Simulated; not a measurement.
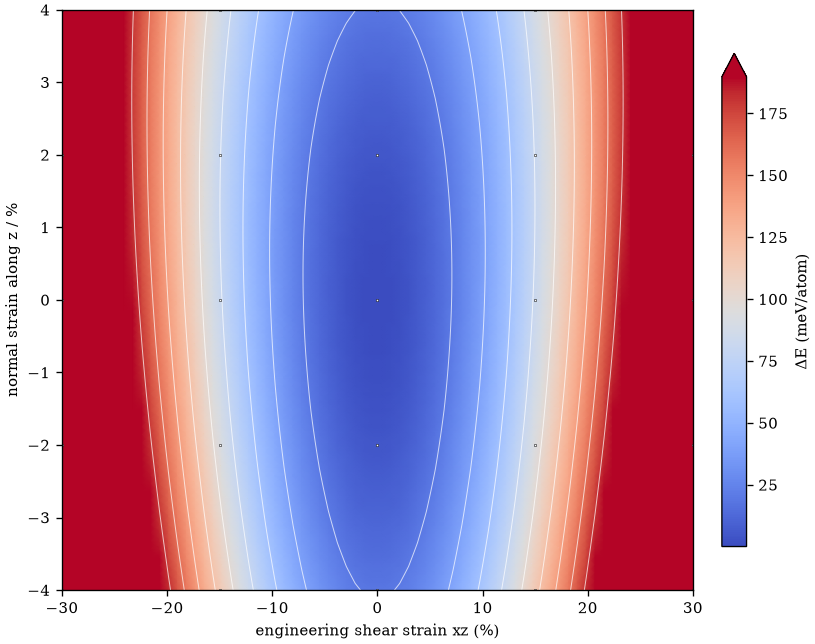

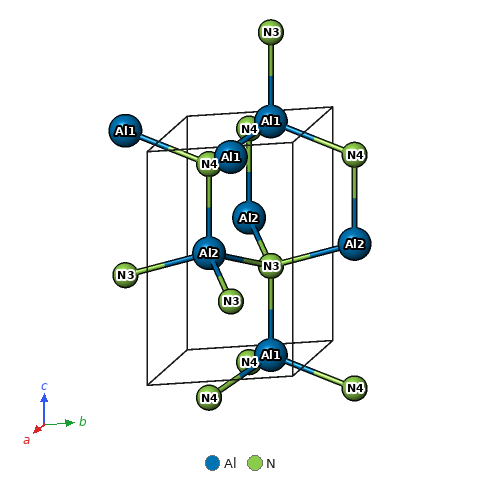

Energy landscape of AlN (P6_3mc, No. 186; 4 atoms in the cell). The energy is mapped over two homogeneous strains (x along [1 0 0], y along [1 2 0], z along [0 0 1] of the conventional cell). Coordinates scanned: (1) engineering shear strain xz; (2) normal strain along z. Relaxed at each point: the atoms inside the fixed cell. Grid: 5 × 5 points; 15 points were computed and 10 follow by symmetry. Points are written as (first, second). All energies are given in meV/atom relative to the lowest grid point. Method: DFT PBE, scalar-relativistic, plane waves, PAW. Settings: cutoff 520 eV, k-mesh 9×9×6 in the order of the run's cell vectors, gaussian smearing 0.05 eV, no spin polarisation.

In the figure: a smooth colour map with a few white contour lines, dots at the grid points, one colour for all values above the top of the scale. Between grid points the surface is interpolated. The second picture is the structure at the lowest point

Describe this landscape.

The lowest grid point is at (0 %, 0 %). It is the only kind of minimum in the scanned range. The highest grid point, (−30 %, −4 %), lies 388 meV/atom above the lowest. The gap on the k-mesh is 4.0 eV at the lowest point and runs from 2.3 to 4.1 eV over the map.

The whole map (15 points run) took 15 min on 1 thread of Arm Neoverse N1, with other jobs on the host.

PAW datasets: the set soft_1.
